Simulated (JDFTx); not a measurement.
**A series of single points on P**

System: P (R-3m, 2 atoms in the cell).
Method: Kohn-Sham DFT of a periodic cell, PBE, PseudoDojo-SR-PBE-0.5-standard, no spin polarisation (JDFTx 1.7.0 (patched build)).

The 7 runs differ only in the geometry, by an even scaling of the cell at fixed fractional positions. The structure derives from a Materials Project entry.

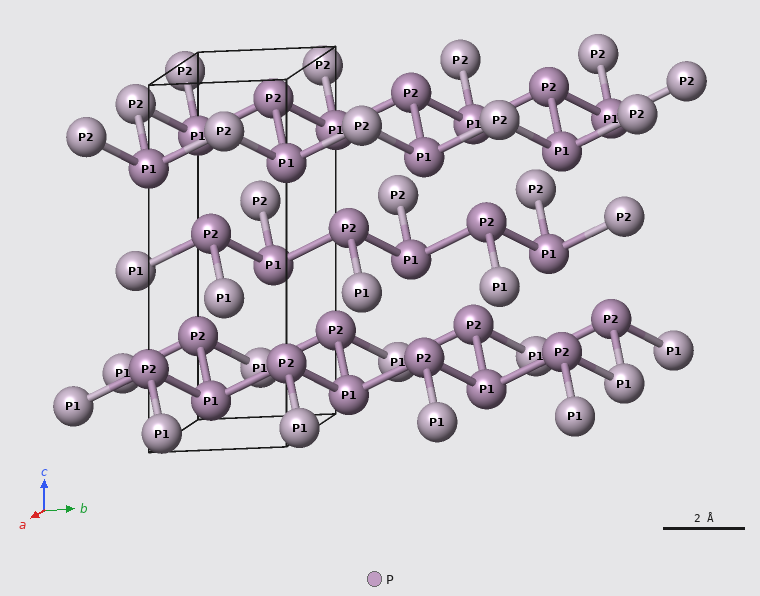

Figure 1. The structure of run 4 (ball-and-stick view of the cell 3 times as large as that of the calculation, set on its symmetry axes, repeated 1 × 3 × 1, seen slightly off an axis; neighbours outside the cell are drawn fainter; atoms are numbered from 1 in the order of the input).

### Input of run 4
```
lattice \
    3.2611479528    -3.2611479528     0.0000000000 \
    1.8828246485     1.8828246485    -3.7656492968 \
    5.9142380806     5.9142380806     5.9142380806
coords-type Lattice
ion P      0.7729197500     0.7729197500     0.7729197500 1
ion P      0.2270802500     0.2270802500     0.2270802500 1

ion-species pseudo/P.upf
elec-cutoff 22
elec-ex-corr gga-PBE
kpoint-folding 9 9 9
elec-smearing Fermi 0.0018374661
elec-n-bands 10
electronic-SCF nIterations 100 energyDiffThreshold 1e-08
electronic-minimize nIterations 30 energyDiffThreshold 1e-7
forces-output-coords Cartesian

dump-name run.$VAR
dump End Ecomponents EigStats BandEigs Kpoints Forces Stress
```

Command:
```bash
jdftx -c 1 -i P.in -o P.out
```

Run 5 differs from it as follows:
```diff
-    3.2611479528    -3.2611479528     0.0000000000 \
-    1.8828246485     1.8828246485    -3.7656492968 \
-    5.9142380806     5.9142380806     5.9142380806
+    3.2827455884    -3.2827455884     0.0000000000 \
+    1.8952940492     1.8952940492    -3.7905880984 \
+    5.9534063616     5.9534063616     5.9534063616
```

### Results, with one run withheld

```tsv
run	volume per atom (Å³)	free energy per atom, from the lowest run given (meV)	pressure (GPa)
1	15.175	30.33	8.28
2	15.498	16.12	5.88
3	15.821	6.42	3.76
4	16.144	0.76	1.89
5	16.467	?	?
6	16.789	0.00	−1.47
7	17.112	4.50	−2.98
```

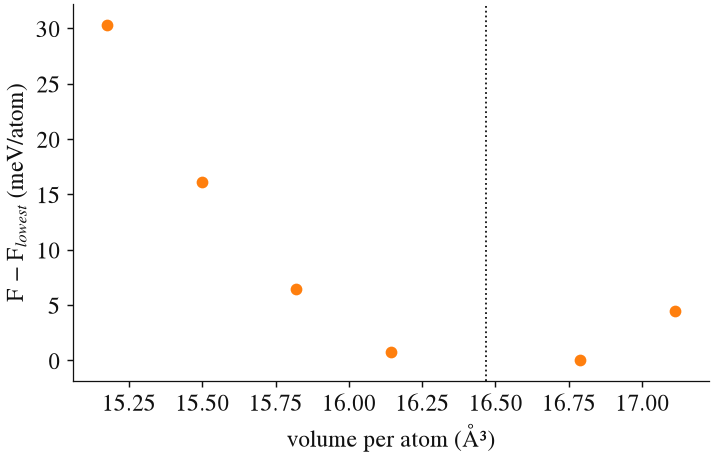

Figure 2. Free energy per atom of the runs given; the dotted line marks run 5.

Estimate the energy of run 5 from the others.

A cubic polynomial in V^(−2/3) (the Birch–Murnaghan form), fitted to the 6 runs given, misses them by at most 0.05 meV per atom. With x = V^(−2/3) − 0.15706 Å⁻², it reads F = 1.7449 + 2236.3 x + 4.0717e+05 x² − 5.9604e+05 x³ (meV per atom). At run 5 it gives −1.30 meV per atom, and the run itself gives −1.32. The slope of the fit gives a pressure −dF/dV of 0.14 GPa there, and the run prints 0.17 GPa. The fit has its minimum at 16.494 Å³ per atom, where V d²F/dV² gives 84.7 GPa. Cell shape and fractional positions are held, so this is the stiffness under even scaling; the relaxed bulk modulus wasn't computed.

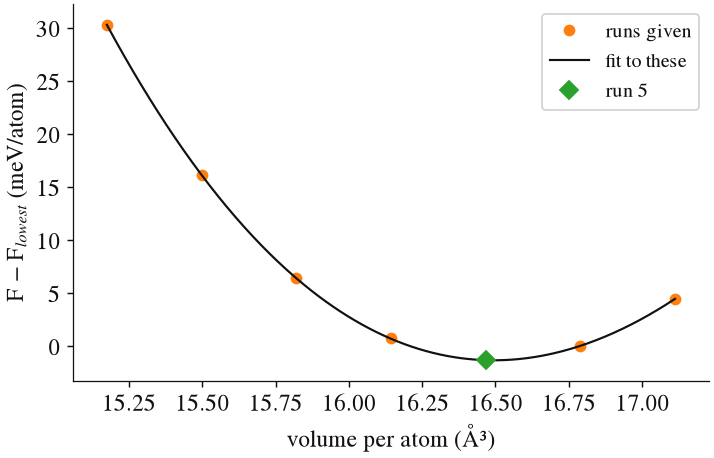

Figure 3. The fit and the withheld run.

### Some lines of the output (run 5)
```
[...]
unit cell volume = 222.244
     Etot =      -13.2125848847405205
        F =      -13.2126615310029685
	HOMO-LUMO gap: +0.003240
	Optical gap  : +0.015409 at state 4 ( [ +0.000000 +0.000000 +0.444444 ] spin 0 )
```

Timing: 7 timed runs behind this (PBE equation of state; inputs of 2 atoms) took 35 to 37 s of wall time each (median 36 s), on one thread of Arm Neoverse V1. The hosts were shared with other jobs.
